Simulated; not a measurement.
System: interstitial (added H) in HfO₂.

Starting cell:
```xyz
12
Lattice="5.2938 0.0000 0.0000 0.0000 5.0692 0.0000 0.0000 0.0000 5.1010" Properties=species:S:1:pos:R:3 pbc="T T T"
Hf    0.1726    1.3499    1.2242
Hf    2.4743    1.3499    3.7747
Hf    2.8195    3.7193    1.2242
Hf    5.1212    3.7193    3.7747
O     1.9344    0.3427    1.9547
O     0.7125    0.3427    4.5052
O     3.8602    2.3460    2.4990
O     4.0805    2.3460    5.0495
O     1.4336    2.7232    5.0495
O     1.2133    2.7232    2.4990
O     4.5813    4.7265    1.9547
O     3.3594    4.7265    4.5052
```

Calculation: charge states of a point defect in a periodic supercell, each relaxed, energies over the elements' standard states with the Fermi level at the host's valence band top, point-charge and potential alignment terms added, no band filling term, levels over that top; plane waves with PAW datasets; energies extrapolated to zero smearing. Level: PBE, allowed.

```csv
setting,value
host atoms in supercell,24
wave cutoff,420 eV
k mesh,2×2×2
occupations,Gaussian
smearing width,0.01 eV
k shift,"(0.5, 0.5, 0.5) (mesh steps)"
start displacement,0.06 Å
defect kind,interstitial
added element,H
defect place,"(0, 0.375, 0.7083) (fraction of the host cell vector)"
host gap,4.364 eV
static dielectric xx yy zz,"(21.13, 26.96, 24.41)"
```

Predict the formation energy of each charge state against the Fermi level.

The stable charge changes at 2.87 eV (+1/−1) above the valence band top. Of the charges run, the lowest is +1 at the valence band top, +1 at mid-gap and −1 at the conduction band bottom, 4.36 eV higher. Charge 0 is never the lowest although its neighbours on both sides are, a negative-U behaviour. With the Fermi level at mid-gap the formation energy is 0.7 eV against the elements' standard states.

```tsv
charge	formation energy with the Fermi level at the valence band top (eV)
+1	-1.51
0	2.71
-1	4.22
```

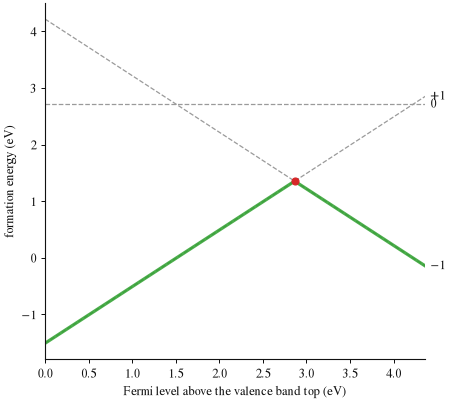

The thick line follows the lowest charge state; the axis spans the host's computed gap.

Note: charged cell in a neutralising background; coarse k mesh; potential alignment in doubt; random start near the defect, other minima possible; small supercell.

Wall-clock times: PBE single point (24 atoms), 8.6 s on 4 threads of Arm Neoverse V1; PBE relaxation (3 runs, 25 atoms), 45 s to 1.9 min each on 4 threads of Intel Xeon 6975P-C (Granite Rapids). Launch command: `dft run input.yaml --threads 4 --pin off --max-ram 10240MiB --backend cpu --events-out ev --progress --plain --runs-dir out`. Each time covers all that its run computed. The machines were shared with other jobs. The program was a development build.
